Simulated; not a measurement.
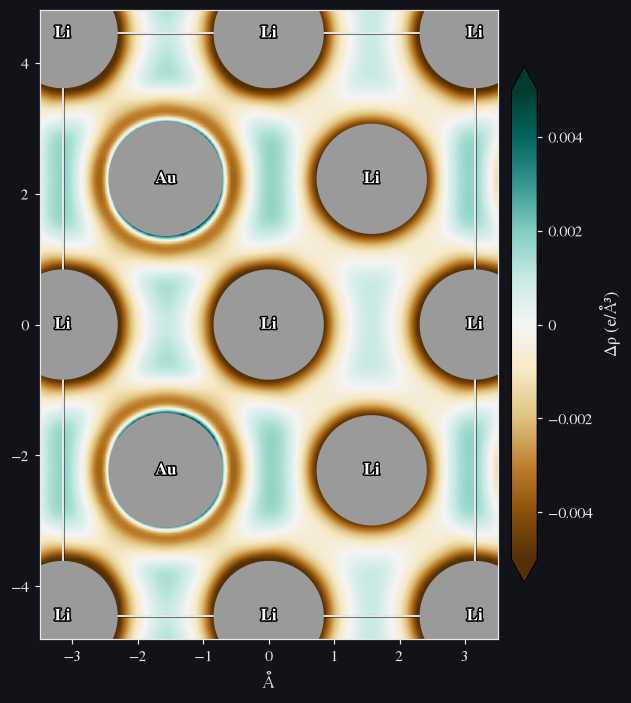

Li3Au: difference of two self-consistent densities at the same geometry, ρ(r2SCAN) − ρ(LDA), on the (101) plane of the conventional cell. Grey discs cover the cores, where the PAW densities can't be compared. Cores are masked to 0.8 Å (Li) and 0.9 Å (Au).

Space group Fm-3m. Spin-orbit coupling, left out here, splits and shifts the levels of such heavy elements, by tenths of an eV up to several eV.

Both runs: unnamed code, scalar-relativistic, plane waves and PAW, same cutoff, k-points and PAW files (made with PBE).

What differs between the two levels of theory?

Answer. Against LDA, and outside the masked cores, the largest gain lies at the edge of the masked core of Au, and the largest loss lies at the edge of the masked core of Li.
Bader charges are Li +0.81 and Au −2.44 e with LDA and Li +0.85 and Au −2.55 e with r2SCAN. Among metals such charges hang on how the charge between the atoms is shared out.
At this volume the pressure is −3 GPa with LDA and −1 GPa with r2SCAN.

Time and hardware: of two timed runs behind this (inputs of 4 atoms), the shorter needed 41 s of wall time and the longer 49 s, on one thread of Arm Neoverse N1. The hosts were shared, and the program was a development build.
